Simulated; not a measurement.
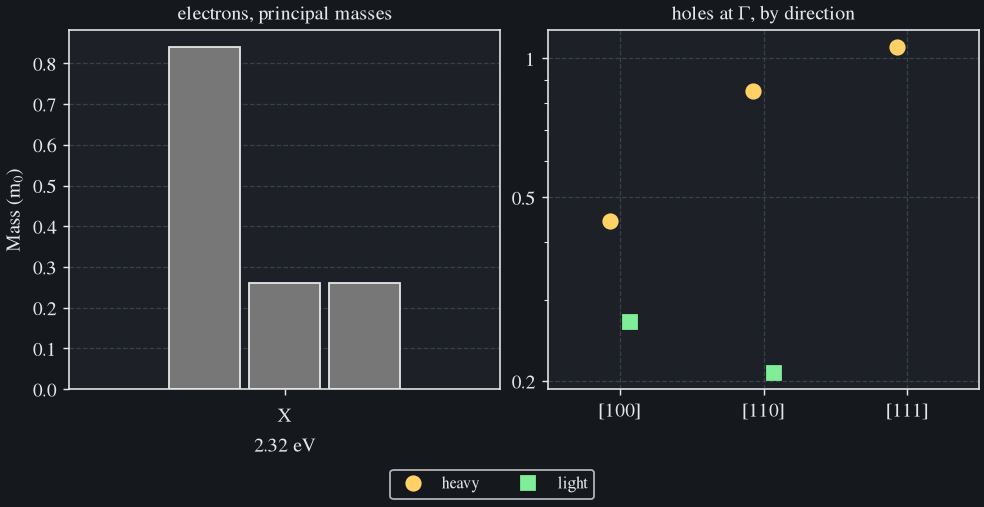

Effective masses at the band extrema of zincblende BeSe, space group F-43m, 2 atoms in the primitive cell, in a cell relaxed beforehand (cubic a = 5.128 Å), in units of the free-electron mass, from finite differences of the levels. Left, the three principal masses of each conduction valley, with its energy above the valence top; right, the masses of the bands that meet at the valence top. The light hole along [111] is left out. Each mass comes from the mean inverse mass of a pair of spin states, which spin-orbit coupling splits away from the extremum where the crystal has no centre of inversion.

PBEsol, all-electron LAPW, spin-orbit coupling, no magnetisation, 8×8×8 k mesh.

Hole masses: heavy 0.444 and light 0.268 along [100], heavy 1.06 along [111].

Question: Estimate the light-hole mass along [111] from the Luttinger form.

Answer: Along [100] the inverse masses are γ1 ∓ 2γ2, so γ1 = 2.99 and γ2 = 0.37. Along [111] they are γ1 ∓ 2γ3 and add up to 2γ1, which gives a light mass of 0.199. The run gives 0.199, and γ3 = 1.02.

Question: What are the masses of the lowest valley?

Answer: It lies at X, 2.32 eV above the valence top, with one mass of 0.839 and two of 0.261. Its 3 equivalent valleys give a density-of-states mass N^(2/3) (m1 m2 m3)^(1/3) = 0.801, and averaged over them a conductivity mass 3/(1/m1 + 1/m2 + 1/m3) = 0.339.

Not shown: a further valence band at Γ, 0.446 eV under the top.

LDA, GGA and most meta-GGA functionals understate gaps. An understated gap makes light masses too light.

A run of the calculation behind this (2 atoms in its input) needed 17 s (wall time) on one thread of Intel Xeon 6975P-C (Granite Rapids), with a peak memory of 0.39 GiB. The command was `dft run input.yaml --threads 1 --pin off --max-ram 3072MiB --backend cpu --events-out ev --progress --plain --runs-dir out`. The host was shared, and the program was a development build.
